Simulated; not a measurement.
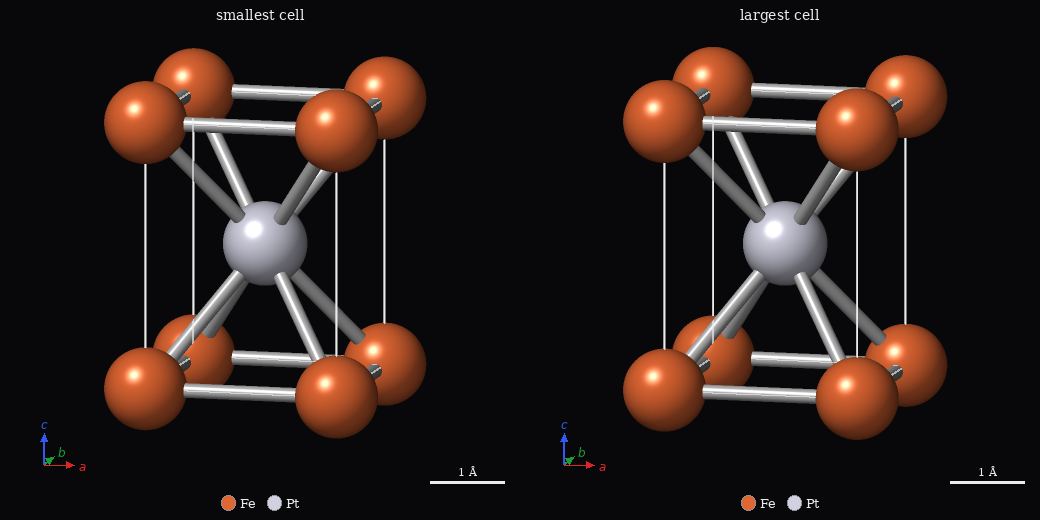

FePt, CuAu (L1₀) type, space group P4/mmm (No. 123), relaxed (cell and atoms, zero pressure) with four choices of dispersion term on top of PBEsol; the smallest and the largest of the relaxed conventional cells are drawn to one scale (sticks follow a distance rule). The start was a structure as deposited in the Crystallography Open Database.

Alike in all runs: unnamed code; functional PBEsol; potentials built-in PAW; cutoff 420 eV; k mesh 10 × 10 × 7 on the run's cell of 2 atoms; occupations fermi-dirac, width 0.05 eV; collinear spin, ferromagnetic start; no spin-orbit coupling. All runs are metallic.

| level | volume (Å³/atom) | a (Å) | c (Å) |
| --- | --- | --- | --- |
| D3(BJ) | ? | ? | ? |
| none | 13.42 | 2.694 | 3.699 |
| D3(BJ)-ATM | 13.17 | 2.678 | 3.675 |
| D4 | 13.23 | 2.682 | 3.680 |

Fill in the row of D3(BJ).

Volume 13.08 Å³/atom; a 2.671 Å; c 3.664 Å. That is the smallest volume of all.

Order the levels by the relaxed volume, smallest first.

D3(BJ) (13.08 Å³/atom), D3(BJ)-ATM (13.17 Å³/atom), D4 (13.23 Å³/atom), none (13.42 Å³/atom). Rows within a few tenths of a per cent can't be told apart.

Caveat: the plane-wave basis is chosen anew once the cell has moved, so the energies of steps on either side of that aren't comparable; pairwise dispersion terms can overbind metals strongly; spin-orbit coupling is left out, which matters for Pt, if less for volumes and forces than for levels.

Cost: 4 timed runs behind this (inputs of 2 atoms) took 23 to 43 s of wall time each, on 2 threads of Intel Xeon Platinum 8259CL (Skylake/Cascade Lake). Of these: PBEsol+D4 cell relaxation, 23 s; PBEsol cell relaxation, 37 s; PBEsol+D3(BJ) cell relaxation, 43 s. This isn't a like-for-like benchmark. The hosts were shared with other jobs. The program was a development build.
